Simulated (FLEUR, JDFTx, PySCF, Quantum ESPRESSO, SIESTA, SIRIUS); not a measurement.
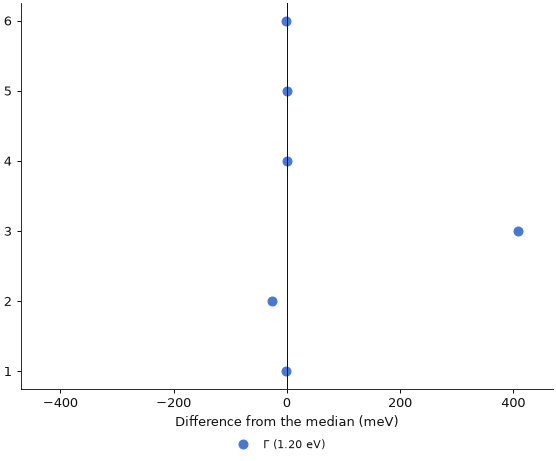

Lowest conduction level at Γ, counted from the valence-band top at Γ, for zincblende AgI, space group F-43m (No. 216), 2 atoms in the primitive cell; cubic a = 6.473 Å. Six programs ran PBEsol (no spin polarisation, no spin-orbit coupling) on the same cell and 7×7×7 k mesh. The plot shows each result less the median of the plane-wave and all-electron runs, which the legend gives.

The programs are FLEUR, JDFTx, PySCF, Quantum ESPRESSO, SIESTA and SIRIUS. Which number lies farthest out, and which program is it likely to be?

Number 3, off by +409 meV at Γ; it is SIESTA (local basis). The numbers: 1 FLEUR; 2 PySCF; 3 SIESTA; 4 JDFTx; 5 SIRIUS; 6 Quantum ESPRESSO.

The plane-wave and all-electron programs (FLEUR, SIRIUS, Quantum ESPRESSO and JDFTx) agree within 3 meV at this point. PySCF departs by −26 meV (at Γ) and SIESTA departs by +409 meV (at Γ).

| program | kind | valence electrons | Γ (eV) |
| --- | --- | --- | --- |
| FLEUR | all-electron | – | 1.196 |
| PySCF | local basis | 18 | 1.171 |
| SIESTA | local basis | 26 | 1.606 |
| JDFTx | plane waves | 26 | 1.198 |
| SIRIUS | plane waves | 26 | 1.198 |
| Quantum ESPRESSO | plane waves | 26 | 1.195 |

Settings. all-electron, Fermi-Dirac smearing of 0.05 eV (FLEUR MaX-R8.1 (later development tree)). DZVP-MOLOPT-SR/GTH-PBE (potentials made for PBE), 7×7×7 k mesh in the self-consistent step, Fermi-Dirac smearing of 0.05 eV (PySCF 2.14.0). PseudoDojo 0.4 standard (PBEsol files), Fermi-Dirac smearing of 0.05 eV (SIESTA 5.4.2). PseudoDojo-SR-PBEsol-0.4.1-standard with smoothed tails, 1116 eV cutoff, Fermi-Dirac smearing of 0.05 eV (JDFTx). PseudoDojo 0.4.1 PBEsol standard (scalar relativistic), 1127 eV cutoff, Fermi-Dirac smearing of 0.05 eV (SIRIUS 7.10.0). GBRV 1.5 PBEsol, 762 eV cutoff, Fermi-Dirac smearing of 0.05 eV (Quantum ESPRESSO 7.5).

Spin-orbit coupling is left out, which matters for I. LDA, GGA and most meta-GGA functionals understate gaps. PySCF and SIESTA: the basis of atomic orbitals isn't converged, which shifts gaps and empty levels. PySCF: the potentials were made for another functional.

Wall times with 2 atoms in the input: PBEsol single point in Quantum ESPRESSO, 24 s on 2 MPI ranks. Each time covers all that its run computed. The hosts were shared, so the times are rough.
